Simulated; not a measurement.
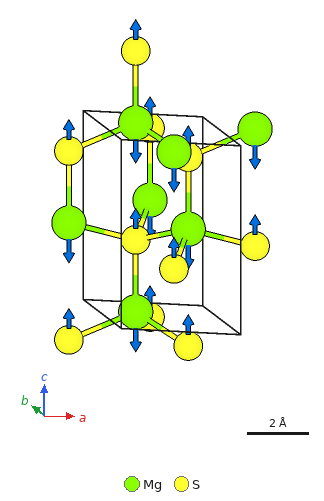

One vibrational mode of solid MgS at the zone centre. The blue arrows give the relative displacements of the atoms. The picture is a ball-and-stick view of the cell of the calculation, seen slightly off an axis.

The calculation used DFT PBE, scalar-relativistic, plane waves, PAW.

The input:
```yaml
crystal:
  lattice:
    - [4.0546233461, 0.0, 0.0]
    - [-2.027311673, 3.5114068205, 0.0]
    - [0.0, 0.0, 6.4909844977]
  atoms:
    - { symbol: Mg, position: [0.6666666667, 0.3333333333, 0.4970252478] }
    - { symbol: Mg, position: [0.3333333333, 0.6666666667, 0.9970252478] }
    - { symbol: S, position: [0.3333333333, 0.6666666667, 0.3779737422] }
    - { symbol: S, position: [0.6666666667, 0.3333333333, 0.8779737422] }
basis:
  ecutwfc: 420
kpoints:
  mp_grid: { grid: [6, 6, 4] }
hamiltonian:
  xc: pbe
scf:
  occupations: { method: fixed }
output:
  eigenvalues: true
phonons:
  method: dfpt
  dielectric: true
  rigid_motions: translations
  eigenvectors: true
  qmesh: [2, 2, 1]
  temperatures: { t_max: 1000, t_step: 100 }
  qpath:
    path:
      - [[0.0, 0.0, 0.0], [0.5, 0.0, 0.0], [0.33333333, 0.33333333, 0.0], [0.0, 0.0, 0.0], [0.0, 0.0, 0.5], [0.5, 0.0, 0.5], [0.33333333, 0.33333333, 0.5], [0.0, 0.0, 0.5]]
      - [[0.5, 0.0, 0.5], [0.5, 0.0, 0.0]]
      - [[0.33333333, 0.33333333, 0.5], [0.33333333, 0.33333333, 0.0]]
    npoints: 8
```

Command:
```bash
dft run input.yaml --threads 1 --pin off --max-ram 2560MiB --backend cpu --events-out ev --progress --plain --runs-dir out
```

Frequencies are those without the non-analytic (LO–TO) term.

**Describe the mode and give its frequency.**

This is the A₁ mode at 308 cm⁻¹, optical level 3 of 6, counted from below, infrared- and Raman-active by symmetry. The Mg sublattice moves against the S sublattice, along c; it stretches short Mg–S bonds (2.47 Å); the kinetic energy is shared as Mg 57 %, S 43 %. Its infrared intensity is 13 (D/Å)²/amu.

The PBE phonon run behind this took 77 s (wall time) on one thread of Intel Xeon 6975P-C (Granite Rapids), with a peak memory of 0.76 GiB. The host was shared, so the time is rough. The program was a development build.
